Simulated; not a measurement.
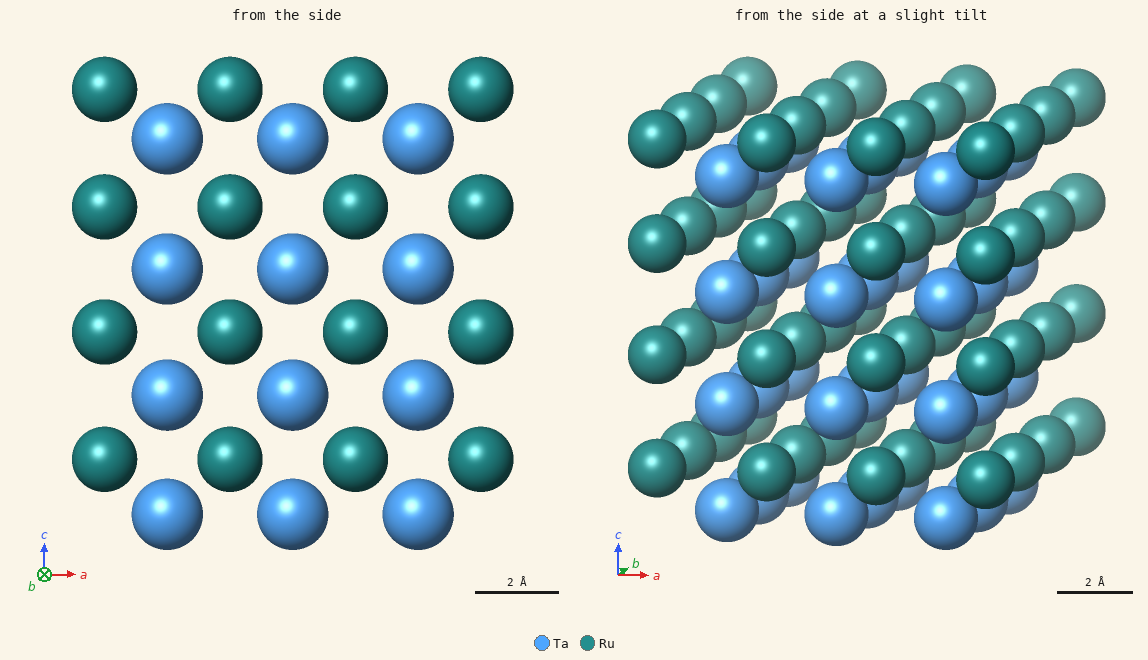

A spheres-only picture of a periodic slab, seen from the side and from the side at a slight tilt. The surface normal points up in side views; the vacuum is left out. 3×3 cells are drawn in the plane, with atoms at the edges repeated.

The cell holds 4 Ta, 4 Ru. The slab was cut from bulk TaRu (P4/mmm).

What is exposed at the top and at the bottom?

The top face ends in Ru, the bottom face in Ta. The faces differ, so the slab can carry a dipole.

How far apart are the outermost atoms along the normal?

About 10 Å from the lowest to the highest atom.

Write the layer sequence, upper face first.

Eight planes: Ru / Ta / Ru / Ta / Ru / Ta / Ru / Ta.

Which (hkl) is this?

(1 0 0).

Theory: DFT PBEsol, scalar-relativistic, plane waves, PAW. Numerical settings: an energy cutoff of 420 eV, an 11×10×1 sampling of the Brillouin zone, Gaussian smearing of 0.1 eV, no spin polarisation.

What is the work function on either side?

4.18 eV at the top and 4.21 eV at the bottom.

The cell started as a structure based on an entry of the Crystallography Open Database, from which, or from its relaxed cell, a slab was cut. The atoms were relaxed in a fixed cell with the program, DFT PBEsol, scalar-relativistic, plane waves, PAW.

Run time: a run of the PBEsol relaxation behind this (8 atoms in its input) took 16 min of wall time on one thread of Intel Xeon at 2.5 GHz (Skylake/Cascade Lake), with a peak memory of 0.8 GiB. Command: `dft run input.yaml --threads 1 --pin off --max-ram 2560MiB --backend cpu --events-out ev --progress --plain --runs-dir out`. The host was shared with other jobs. The program was a development build.
